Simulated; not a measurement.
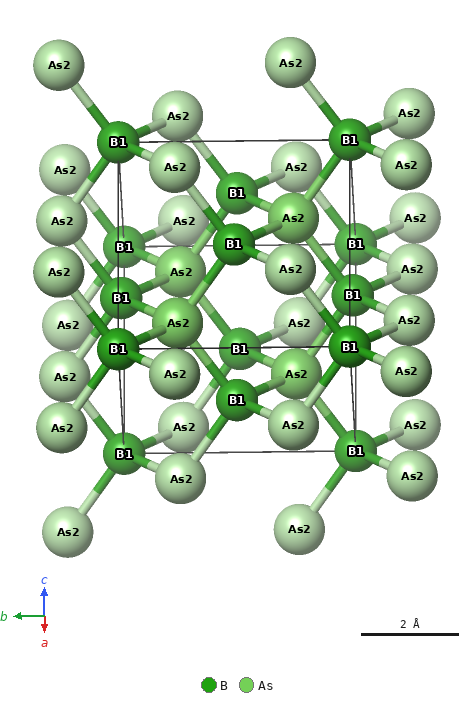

Figure 1. The structure as given in the input (ball-and-stick view of the cell 4 times as large as that of the calculation, set on its symmetry axes, seen at an oblique angle; neighbours outside the cell are drawn fainter; atoms are numbered from 1 in the order of the input).

**What a change does: band-structure calculation on BAs**

System: BAs (2 atoms in the cell).
Method of the first run: DFT, HSE06, plane waves, PAW, no spin polarisation.

The structure derives from an entry of the Crystallography Open Database. The geometry comes from this level: r2SCAN. Text and figures count atoms from 1; the logs count them from 0 in places.

## The input, the first run
```yaml
crystal:
  lattice:
    - [0.0, 2.3918698983, 2.3918698983]
    - [2.3918698983, 0.0, 2.3918698983]
    - [2.3918698983, 2.3918698983, 0.0]
  atoms:
    - { symbol: B, position: [0.0, 0.0, 0.0] }
    - { symbol: As, position: [0.25, 0.25, 0.25] }
kpoints:
  mp_grid: { grid: [6, 6, 6] }
  band_path:
    path:
      - [0.0, 0.0, 0.0]
      - [-0.5, -0.5, 0.0]
      - [-0.375, -0.375, 0.25]
      - [-0.375, 0.0, 0.375]
      - [0.0, 0.0, 0.5]
      - [-0.5, -0.25, 0.25]
      - [0.0, 0.4, 0.4]
    npoints: 1
hamiltonian:
  xc: hse06
scf:
  occupations: { method: fixed }
  n_extra_bands: 4
output:
  forces: true
  stress: true
  eigenvalues: true
```

Launched with:
```bash
dft run input.yaml --threads 1 --pin off --max-ram 2304MiB --backend cpu --events-out ev --progress --plain --runs-dir out
```

Hardware: 1 thread of Intel Xeon @ 2.50GHz (Skylake/Cascade Lake), 64 GiB of memory available, shared host.

## Output, shortened to warnings, some set-up lines, iterations and results (the first run)
```
Warning: output.stress: scf.convergence.dr2_threshold = 1e-7 eV (the SCF's general default) is looser than the 2e-10 eV advised for a printed stress (1e-10 eV for each atom of the cell: 2). What an SCF threshold leaves in a stress goes as its square root, and in the free energy as the threshold itself, and one threshold admits the most on a small cell: of the crystals measured, under no hybrid …
Warning: output.stress: scf.exx.energy_threshold = 1e-6 eV is looser than the 2e-8 eV advised for a stress under a hybrid functional (1e-8 eV for each atom of the cell: 2). Every SCF of the exchange loop can meet its threshold on dr2 while the loop round them stops early: no threshold on dr2 bounds what that leaves in the stress. Set scf.exx.energy_threshold to 2e-8 eV or tighter. The threshold …
Basis set: ecut = 420 eV, 531 PW (Γ), exchange–correlation on 48×48×48 points (8 copies of the dense FFT grid, shifted against one another)
Symmetry: 24 space group operations
k-points: 16 of 216 (time reversal used)
Initial density: superposition of atomic densities (neutral atoms: chi_scale 0, normalization atom), corrected by the library's trained network
[...]
SCF iter   1: F=—  HF=-5012.082332 eV  |F-HF|=—  |Δ(HF+E_count)|=         —  Δρ=8.95e-4  dr2=9.84e-5  ethr=1.77e-3  ⟨swp⟩=2.0  Hψ=1375  notcnv=0
SCF iter   2: F=-5012.082473 eV  HF=-5012.082424 eV  |F-HF|=4.97e-5  |Δ(HF+E_count)|=   9.15e-5  Δρ=4.25e-4  dr2=2.45e-5  ethr=5.47e-7  ⟨swp⟩=3.9  Hψ=672  notcnv=0
SCF 1 stopped early in 2 iterations: F = -5012.082473 eV  dr2 = 2.45e-5
SCF iter   1: F=—  HF=-5013.479191 eV  |F-HF|=—  |Δ(HF+E_count)|=         —  Δρ=6.49e-3  dr2=6.59e-3  ethr=1.36e-6  ⟨swp⟩=6.2  Hψ=1007  notcnv=0
SCF iter   2: F=—  HF=-5013.471505 eV  |F-HF|=—  |Δ(HF+E_count)|=   7.69e-3  Δρ=2.98e-3  dr2=1.74e-3  ethr=1.36e-6  ⟨swp⟩=4.0  Hψ=858  notcnv=0
[... 5 lines ...]
SCF iter   1: F=—  HF=-5013.475120 eV  |F-HF|=—  |Δ(HF+E_count)|=         —  Δρ=1.12e-4  dr2=2.34e-6  ethr=1.55e-6  ⟨swp⟩=2.4  Hψ=488  notcnv=0
SCF iter   2: F=—  HF=-5013.475120 eV  |F-HF|=—  |Δ(HF+E_count)|=   1.43e-7  Δρ=9.42e-6  dr2=8.30e-8  ethr=1.13e-8  ⟨swp⟩=4.0  Hψ=735  notcnv=0
SCF iter   3: F=—  HF=-5013.475121 eV  |F-HF|=—  |Δ(HF+E_count)|=   6.67e-7  Δρ=1.41e-5  dr2=3.29e-8  ethr=6.60e-11  ⟨swp⟩=4.2  Hψ=844  notcnv=0  defer=1
SCF iter   4: F=-5013.475121 eV  HF=-5013.475121 eV  |F-HF|=3.69e-10  |Δ(HF+E_count)|=   7.08e-9  Δρ=3.70e-6  dr2=2.64e-9  ethr=6.60e-11  ⟨swp⟩=3.0  Hψ=578  notcnv=0
SCF 3 converged in 4 iterations: F = -5013.475121 eV  dr2 = 2.64e-9
  Residual-converged pass: ⟨swp⟩=2.8  Hψ=449  notcnv=0  max |occ|·‖R‖ = 2.4e-6 eV (tolerance 2.4e-6 eV)  dr2=2.65e-9  dr2_onsite=1.24e-9  max |Δocc| = 0.0e0
hybrid outer 2: dexx = +8.620e-7 eV, tail = 2.91e-8 eV, Δε = 2.86e-3 eV (about 1.20e-4 eV left of the loop's levels)
the search or the solves at the SCF's close seem to have found levels that the self-consistency loop had missed (the run counts 1). By its estimate they hold under 1e-12 electrons; where the run keeps them, the occupations were computed again with them
NSCF: frozen V_eff on 7 k-points
hybrid SCF converged: 2 outer / 10 inner (+2 warm-up), last move |dexx| = 8.62e-7 eV, tail = 2.91e-8 eV
Stability not checked: this state was not tested for a lower state beside it, because the functional holds exact exchange (a hybrid, or Hartree-Fock), whose exchange loop this test does not read (fock_operator; see scf.lower_state_search)
Free energy (F): -5013.475121 eV
Frozen-core exchange: fock
Harris-Foulkes:  -5013.475121 eV  (|F-HF|=3.69e-10)
Internal energy: -5013.475121 eV  (E = F + TS)
E sigma→0 (E₀):  -5013.475121 eV
Fermi energy:    10.676225 eV
--- Per-component energies (eV) ---
  E_band       = -258.153206
  E_kinetic    = 150.870392
  E_local      = -1697.161288  (includes V_loc(G=0)·N_el)
  E_nonlocal   = -658.763673
  E_hartree    = 942.226334
  E_xc         = -90.282904
  E_vxc        = -94.655820  (∫ρ·V_xc dr)
  E_exx        = -66.682705  (= α·E_x^exact, valence–valence)
  E_paw        = -1869.564928  (= ΣΔE_a)
  E_vpaw       = 290.469910  (= ΣTr[D̂ρ^β])
  E_aug_tail   = 0.000007  (compensation charges beyond the density's cutoff)
  E_ewald      = -1723.343558
  E_core_change = -0.772800  (= ΣΔE_core)
  E_smearing   = -0.000000  (= −TS)
  E_closure    = 0.000001  (closes the sum)
  Σ components = -5013.475121   (vs F -5013.475121, Δ=-9.09e-13)
--- Forces (eV/Å), atoms counted from 1 ---
  atom   1  B      0.00000000    -0.00000000     0.00000000
  atom   2  As     0.00000000    -0.00000000     0.00000000
  max |Σ_I F_I| component: 5.97e-16 eV/Å
--- Stress (GPa, compression-positive) ---
       -1.055613      -0.000000      -0.000000
       -0.000000      -1.055613       0.000000
       -0.000000       0.000000      -1.055613
  P = ⅓ Tr σ = -1.0556 GPa (-10.556 kbar)
```

For the second run the input was changed thus:
```diff
-  n_extra_bands: 4
+  n_extra_bands: 8
+magnetization:
+  noncollinear: true
+  spin_orbit: true
-  forces: true
-  stress: true
```

How does the second run compare with the first run?

Spin–orbit coupling is switched on. The total energies belong to different models, so their difference says nothing on which is more stable or more accurate. The gap on the mesh goes from 1.94 to 1.87 eV. The SCF takes 13 iterations against 12. On the same kind of shared host the second run took about 5.1 times as long. The two runs start from different initial densities, which also moves the count.

## Output, shortened to warnings, some set-up lines, iterations and results (the second run)
```
Basis set: ecut = 420 eV, 531 PW (Γ)
Symmetry: 24 space group operations + 24 with time reversal
k-points: 16 of 216 (time reversal used)
Initial density: superposition of atomic densities (chi_scale 0.1, normalization cell, long waves kept (reshape's long-wave potential 0.00 eV rms))
[...]
SCF iter   1: F=—  HF=-5012.828829 eV  |F-HF|=—  |Δ(HF+E_count)|=         —  Δρ=7.76e-2  dr2=2.10e0  dr2_m=0.00e0 (ungated)  ethr=1.00e-1  |M|=0.00e0 ∫|m|=0.00e0 μB  …
SCF iter   2: F=—  HF=-5012.293165 eV  |F-HF|=—  |Δ(HF+E_count)|=   5.36e-1  Δρ=3.70e-2  dr2=3.65e-1  dr2_m=0.00e0 (ungated)  ethr=1.16e-2  |M|=0.00e0 ∫|m|=0.00e0 μB  …
SCF iter   3: F=—  HF=-5012.210427 eV  |F-HF|=—  |Δ(HF+E_count)|=   8.27e-2  Δρ=1.41e-2  dr2=3.69e-2  dr2_m=0.00e0 (ungated)  ethr=2.03e-3  |M|=0.00e0 ∫|m|=0.00e0 μB  …
SCF iter   4: F=—  HF=-5012.208672 eV  |F-HF|=—  |Δ(HF+E_count)|=   1.76e-3  Δρ=2.13e-3  dr2=6.19e-4  dr2_m=0.00e0 (ungated)  ethr=3.40e-6  |M|=0.00e0 ∫|m|=0.00e0 μB  …
SCF iter   5: F=-5012.208755 eV  HF=-5012.208743 eV  |F-HF|=1.27e-5  |Δ(HF+E_count)|=   7.10e-5  Δρ=6.36e-4  dr2=4.52e-5  dr2_m=0.00e0 (ungated)  ethr=3.40e-6  |M|=0.00e0 …
[... 6 lines ...]
SCF iter   6: F=-5012.732533 eV  HF=-5012.732534 eV  |F-HF|=1.59e-6  |Δ(HF+E_count)|=   5.21e-5  Δρ=6.98e-5  dr2=7.95e-7  dr2_m=0.00e0 (ungated)  ethr=1.41e-8  |M|=0.00e0 …
SCF 2 stopped early in 6 iterations: F = -5012.732533 eV  dr2 = 7.95e-7
SCF iter   1: F=—  HF=-5012.732749 eV  |F-HF|=—  |Δ(HF+E_count)|=         —  Δρ=5.64e-5  dr2=3.25e-7  dr2_m=0.00e0 (ungated)  ethr=1.44e-6  |M|=0.00e0 ∫|m|=0.00e0 μB  …
SCF iter   2: F=-5012.732749 eV  HF=-5012.732749 eV  |F-HF|=7.05e-9  |Δ(HF+E_count)|=   2.79e-7  Δρ=8.42e-6  dr2=2.44e-8  dr2_m=0.00e0 (ungated)  ethr=2.75e-11  |M|=0.00e0 …
SCF 3 converged in 2 iterations: F = -5012.732749 eV  dr2 = 2.44e-8
hybrid outer 2: dexx = +1.702e-7 eV, tail = 7.28e-8 eV, Δε = 4.81e-3 eV (about 4.50e-4 eV left of the loop's levels)
the search or the solves at the SCF's close seem to have found levels that the self-consistency loop had missed (the run counts 1). By its estimate they hold under 1e-12 electrons; where the run keeps them, the occupations were computed again with them
NSCF: frozen V_eff on 7 k-points
hybrid SCF converged: 2 outer / 8 inner (+5 warm-up), last move |dexx| = 1.70e-7 eV, tail = 7.28e-8 eV
Magnetization: |M| = 0.0000 μB,  M = (+0.0000, +0.0000, +0.0000) μB
Absolute magnetization: 0.0000 μB (∫|m|)
  site 0: m = (+0.0000, +0.0000, +0.0000) μB, |m| = 0.0000 μB  (R = 0.85 Å)
  site 1: m = (+0.0000, +0.0000, +0.0000) μB, |m| = 0.0000 μB  (R = 0.85 Å)
Free energy (F): -5012.732749 eV
Frozen-core exchange: fock
Harris-Foulkes:  -5012.732749 eV  (|F-HF|=7.05e-9)
Internal energy: -5012.732749 eV  (E = F + TS)
E sigma→0 (E₀):  -5012.732749 eV
Fermi energy:    10.749444 eV
--- Per-component energies (eV) ---
  E_band       = -258.059341
  E_kinetic    = 150.895517
  E_local      = -1697.251376  (includes V_loc(G=0)·N_el)
  E_nonlocal   = -658.431870
  E_hartree    = 942.282105
  E_xc         = -90.287830
  E_vxc        = -94.657821  (∫ρ·V_xc dr)
  E_exx        = -66.668645  (= α·E_x^exact, valence–valence)
  E_paw        = -1869.155617  (= ΣΔE_a)
  E_vpaw       = 290.158647  (= ΣTr[D̂ρ^β])
  E_aug_tail   = 0.000007  (compensation charges beyond the density's cutoff)
  E_ewald      = -1723.343558
  E_core_change = -0.771481  (= ΣΔE_core)
  E_smearing   = -0.000000  (= −TS)
  E_closure    = 0.000000  (closes the sum)
  Σ components = -5012.732749   (vs F -5012.732749, Δ=9.09e-13)
```

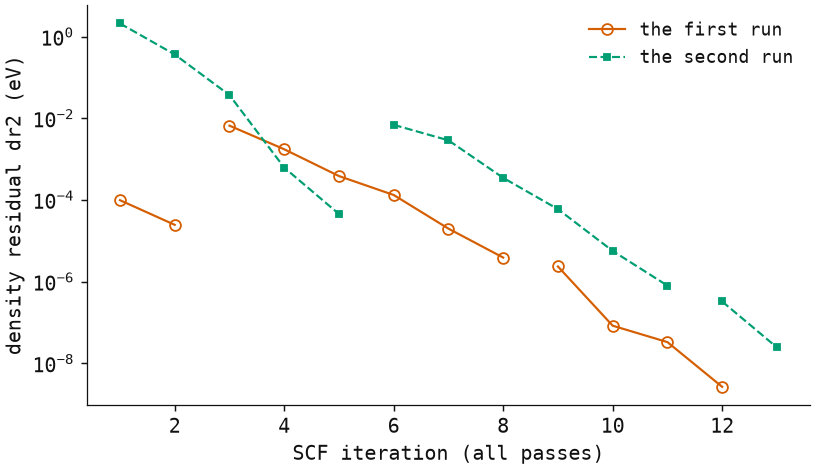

Figure 2. Convergence of the two runs: density residual dr2 against the SCF iteration. A break in a curve parts two SCF passes. The first run takes 12 iterations in all, and the second run takes 13.

## The two runs side by side

```csv
quantity,the first run,the second run
outcome,converged,converged
free energy per atom (eV),−2506.7376,−2506.3664
gap on the mesh (eV),1.94,1.87
pressure (GPa),−1.06,–
largest force (eV/Å),0.000,–
SCF iterations,12,13
irreducible k-points,16,16
plane waves at Γ,531,531
net moment of the cell (μB),–,0.00
absolute moment of the cell (μB),–,0.00
wall time (shared host),64 s,5.5 min
```

For the first run: Warnings: the exchange loop's threshold is looser than advised for the stress; the SCF threshold is looser than advised for the printed stress.
